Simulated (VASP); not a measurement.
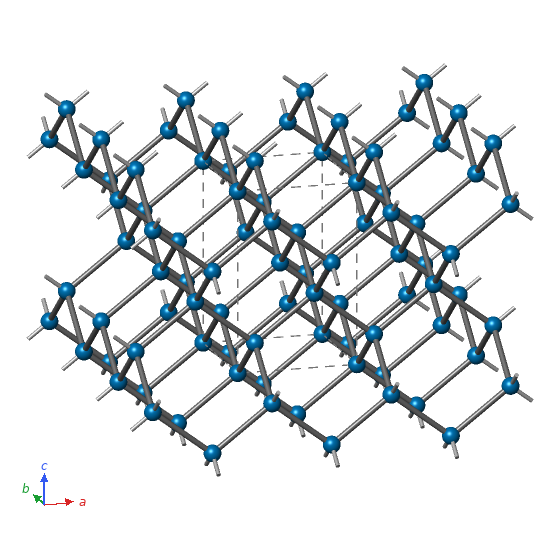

The picture shows a finite piece of the underlying net of a crystal structure, nodes on the atoms' positions. Nodes are coloured by topological kind. Edges to nodes outside the piece are drawn as stubs.

> What net is this?

A uninodal 4-connected, three-periodic net. It is the dia net, known from diamond, zinc blende and cristobalite.

> Give point symbol and coordination sequence.

6^6, sequence 4, 12, 24, 42.

Where the net comes from. BPO₄ (space group I-4, No. 82). Coordinates: the geometry relaxed with VASP 6.6.1, VASP Kohn-Sham DFT of a periodic cell, PBE, VASP PAW PBE potentials, recommended. Bonds are taken as B–O below 1.7 Å and O–P below 1.7 Å; no other contact counts. Atoms with one bond or none are removed and atoms with two bonds are replaced by edges, until no such atom is left. P and B are 4-connected nodes. O becomes part of the edges.

Cost: the PBE cell relaxation behind this (6 atoms in its input) took 13 min on one MPI rank of Intel Xeon 6975P-C (Granite Rapids). The command was `mpirun -np 1 vasp_std > vasp.out`. The host was shared, so the time is rough.
